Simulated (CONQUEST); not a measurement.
**A series of single points on CuSiO₃**

System: CuSiO₃ (Pmma, 10 atoms in the cell).
Method: Kohn-Sham DFT of a periodic cell, LDA, PseudoDojo NC LDA, no spin polarisation (CONQUEST 1.3).

The 7 runs differ only in the geometry, by an even scaling of the cell at fixed fractional positions. The structure derives from a Materials Project entry.

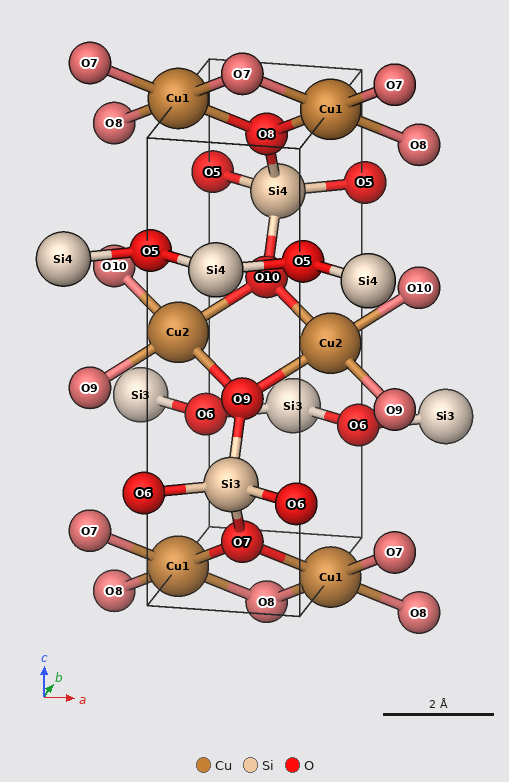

Figure 1. The structure of run 4 (ball-and-stick view of the cell of the calculation, seen at an oblique angle; neighbours outside the cell are drawn fainter; atoms are numbered from 1 in the order of the input).

## Input of run 4
```
IO.Title CuSiO3
IO.Coordinates coords.dat
IO.FractionalAtomicCoords T
IO.Iprint 2
IO.Iprint_init 1
General.NumberOfSpecies 3
General.PseudopotentialType hamann
AtomMove.TypeOfRun static
AtomMove.FullStress T
Grid.PointsAlongX 32
Grid.PointsAlongY 60
Grid.PointsAlongZ 96
DM.SolutionMethod diagon
Diag.MPMesh T
Diag.GammaCentred T
Diag.MPMeshX 9
Diag.MPMeshY 6
Diag.MPMeshZ 3
Diag.kT 0.00183747
minE.SCTolerance 1e-6
SC.MaxIters 100
IO.AtomChargeOutput T
%block ChemicalSpeciesLabel
1 63.550 Cu
2 28.090 Si
3 16.000 O
%endblock
```

Command:
```bash
OMP_NUM_THREADS=1 Conquest
```

Lattice vectors (Å) and fractional positions of run 4:
```
   2.860253    0.000000    0.000000
   0.000000    4.918236    0.000000
   0.000000    0.000000    8.958139
Cu  0.000000  0.500000  0.000000
Cu  0.000000  0.500000  0.500000
Si  0.500000  0.122141  0.250000
Si  0.500000  0.877859  0.750000
O   0.000000  0.054768  0.750000
O   0.000000  0.945232  0.250000
O   0.500000  0.304343  0.097254
O   0.500000  0.695657  0.902746
O   0.500000  0.304343  0.402746
O   0.500000  0.695657  0.597254
```

Run 2 has the same physical settings and fractional positions; its lattice vectors (Å) are:
```
   2.821596    0.000000    0.000000
   0.000000    4.851765    0.000000
   0.000000    0.000000    8.837068
```

## Results, with one run withheld

| run | volume per atom (Å³) | free energy per atom, from the lowest run given (meV) | pressure (GPa) |
| --- | --- | --- | --- |
| 1 | 11.846 | 1.49 | 4.23 |
| 2 | 12.098 | ? | ? |
| 3 | 12.350 | 0.00 | −3.20 |
| 4 | 12.602 | 7.31 | −6.02 |
| 5 | 12.854 | 18.77 | −8.64 |
| 6 | 13.106 | 34.21 | −10.97 |
| 7 | 13.358 | 53.27 | −13.08 |

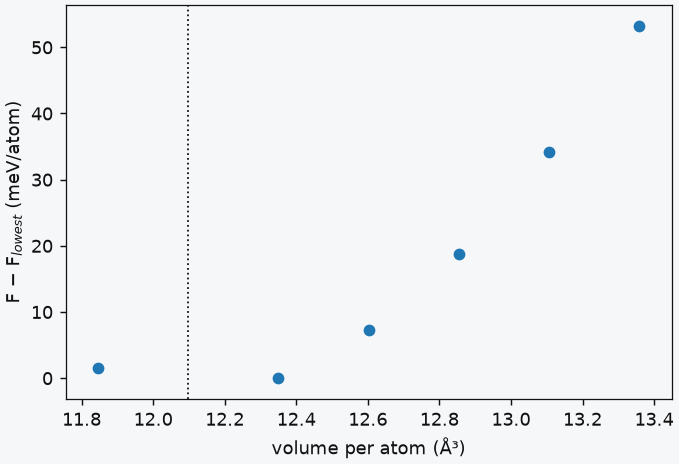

Figure 2. Free energy per atom of the runs given; the dotted line marks run 2.

Fit the runs given and predict run 2.

A cubic polynomial in V^(−2/3) (the Birch–Murnaghan form), fitted to the 6 runs given, misses them by at most 0.10 meV per atom. With x = V^(−2/3) − 0.18400 Å⁻², it reads F = 9.9095 − 4351.3 x + 3.8967e+05 x² + 9.1446e+05 x³ (meV per atom). At run 2 it gives −2.05 meV per atom, and the run itself gives −2.21. The slope of the fit gives a pressure −dF/dV of 0.38 GPa there, and the run prints 0.46 GPa. The two needn't agree exactly: the fit is approximate, and the printed stress carries an error of its own. The fit has its minimum at 12.124 Å³ per atom, where V d²F/dV² gives 171 GPa. Cell shape and fractional positions are held, so this is the stiffness under even scaling; the relaxed bulk modulus wasn't computed and can be far lower in a crystal of layers, chains or molecules like this one.

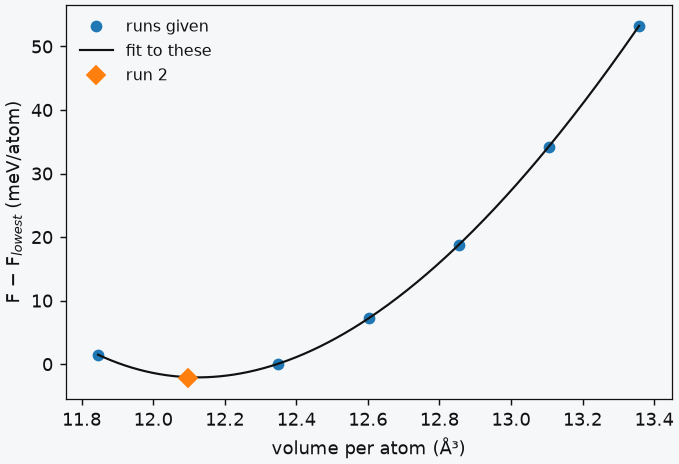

Figure 3. The fit and the withheld run.

## Some lines of the output (run 2)
```
[...]
          DFT Total Energy                 :      -486.556341266263985 Ha
          Free Energy (E-TS)               :      -486.558216664154997 Ha
          DFT Total Energy                 :      -486.556354342713121 Ha
          Free Energy (E-TS)               :      -486.558216647951326 Ha
          DFT Total Energy                 :      -486.556350620329056 Ha
          Free Energy (E-TS)               :      -486.558216494585679 Ha
          DFT Total Energy                 :      -486.556343113838238 Ha
          Free Energy (E-TS)               :      -486.558216806154007 Ha
          DFT Total Energy                 :      -486.556352019789756 Ha
          Free Energy (E-TS)               :      -486.558216663027622 Ha
          DFT Total Energy                 :      -486.556351614441496 Ha
      | Free Energy as E-TS      =      -486.558216663027622 Ha
      |* DFT total energy        =      -486.556351614441496 Ha
    force: Average pressure:      0.45926292 GPa
```

Notes: The run has no spin polarisation, so a magnetic state may lie lower. With a small basis of atomic orbitals these values can differ much from converged plane-wave results.

Time and hardware: 7 timed runs behind this (LDA equation of state) needed 7.7 to 9.6 min of wall time each (median 8.8 min), on one thread of AMD EPYC (Zen 3). The hosts were shared with other jobs.
